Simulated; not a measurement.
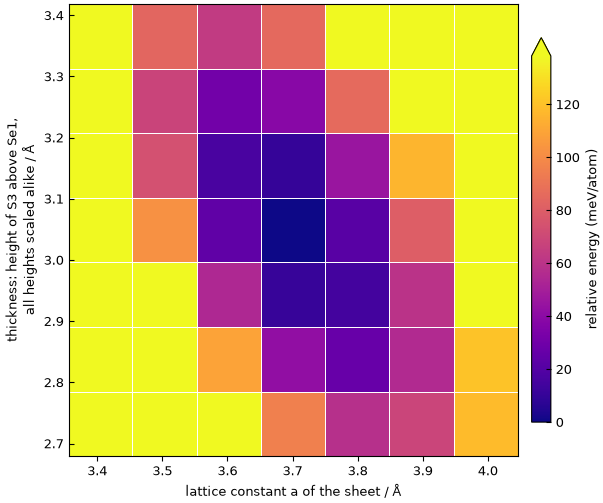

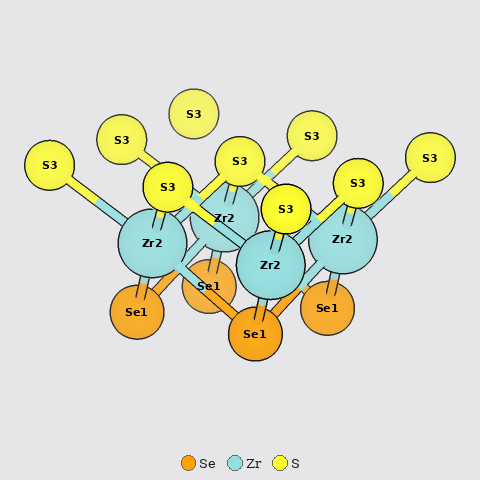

Energy landscape of a two-dimensional sheet of ZrSeS (3 atoms in the cell). The lattice constant and the thickness of a sheet are varied, nothing relaxed. Coordinates scanned: (1) lattice constant a of the sheet (both vectors scaled alike); (2) thickness: height of S3 above Se1, all heights scaled alike. The scan uses a 7 × 7 grid. Points are written as (first, second). All energies are given in meV/atom relative to the lowest grid point. Method: DFT PBE+D3(BJ), scalar-relativistic, plane waves, PAW. Settings: cutoff 420 eV, k-mesh 12×12×1, gaussian smearing 0.02 eV, no spin polarisation.

Drawn: one coloured cell a grid point, one colour for all values above the top of the scale. The second picture is the structure at the lowest point.

### What does the map say about the system?

The lowest grid point is at (3.701 Å, 3.049 Å). No other kind of well shows on this grid. The highest grid point, (3.405 Å, 2.732 Å), lies 586 meV/atom above the lowest. Round the minimum the valley is strongly tilted: raising the first coordinate shifts the best value of the second coordinate downwards (coupling k₁₂/√(k₁₁k₂₂) about 0.6).

Grid values (meV/atom):

| second ↓, first → | 3.405 | 3.503 | 3.602 | 3.701 | 3.799 | 3.898 | 3.997 |
| --- | --- | --- | --- | --- | --- | --- | --- |
| 3.366 | 149 | 84 | 64 | 85 | 142 | 231 | 345 |
| 3.260 | 156 | 68 | 31 | 39 | 86 | 166 | 274 |
| 3.154 | 187 | 74 | 17 | 10 | 45 | 116 | 215 |
| 3.049 | 241 | 102 | 24 | 0 | 21 | 80 | 170 |
| 2.943 | 326 | 157 | 54 | 10 | 15 | 60 | 138 |
| 2.837 | 440 | 239 | 109 | 42 | 27 | 56 | 121 |
| 2.732 | 586 | 349 | 189 | 95 | 58 | 68 | 118 |

The whole map (49 points run) took 12 min on 1 thread of Arm Neoverse V1 (shared host).
